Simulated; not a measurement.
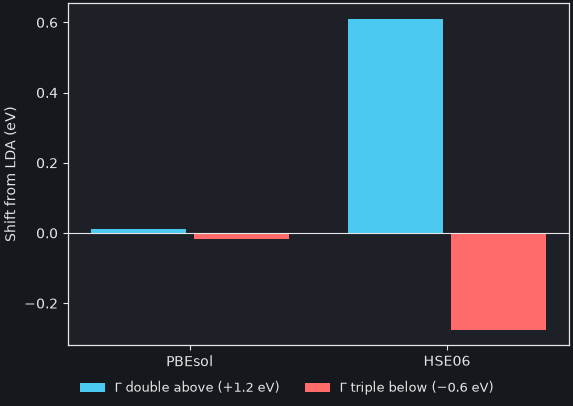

Levels near the Fermi level of TiPd₃, space group Pm-3m (No. 221), 4 atoms in the cell (cubic a = 3.820 Å), a metal, by three methods on one cell, as shifts from LDA. Each level is counted from the Fermi level of its run and named by k point, degeneracy (spin aside) and side; the legend gives its LDA energy.

Question: Which method departs most from LDA, and how?

Answer: HSE06: it moves Γ double above by +0.61 eV and Γ triple below by −0.28 eV. Exact exchange pushes filled levels down from the Fermi level and so widens the occupied bands. At these levels the other method stays within 0.02 eV of LDA.

| method | Γ double above (eV) | Γ triple below (eV) |
| --- | --- | --- |
| LDA | 1.20 | −0.62 |
| PBEsol | 1.21 | −0.63 |
| HSE06 | 1.81 | −0.89 |

Settings. LDA: built-in PAW, 7×7×7 k mesh, 420 eV cutoff, Fermi-Dirac smearing of 0.05 eV. PBEsol: built-in PAW, 7×7×7 k mesh, 420 eV cutoff, Fermi-Dirac smearing of 0.05 eV. HSE06: built-in PAW, 4×4×4 k mesh in the self-consistent step, 420 eV cutoff, Fermi-Dirac smearing of 0.05 eV. No run carries moments or holds spin-orbit coupling.

The PAW data sets were made with another functional. HSE06: the k mesh is coarse, so the values aren't converged, least of all with exact exchange. The meshes or smearings differ, which moves the Fermi levels.

Run times: 3 timed runs behind this (inputs of 4 atoms) needed 1.1 to 20 s of wall time each, on 1 to 2 threads of various AMD EPYC and Intel Xeon processors. For example: LDA single point, 1.1 s on 2 threads; PBEsol single point, 3.6 s on one thread. The times give a sense of scale, and aren't a controlled comparison. The hosts were shared with other jobs. The program was a development build.
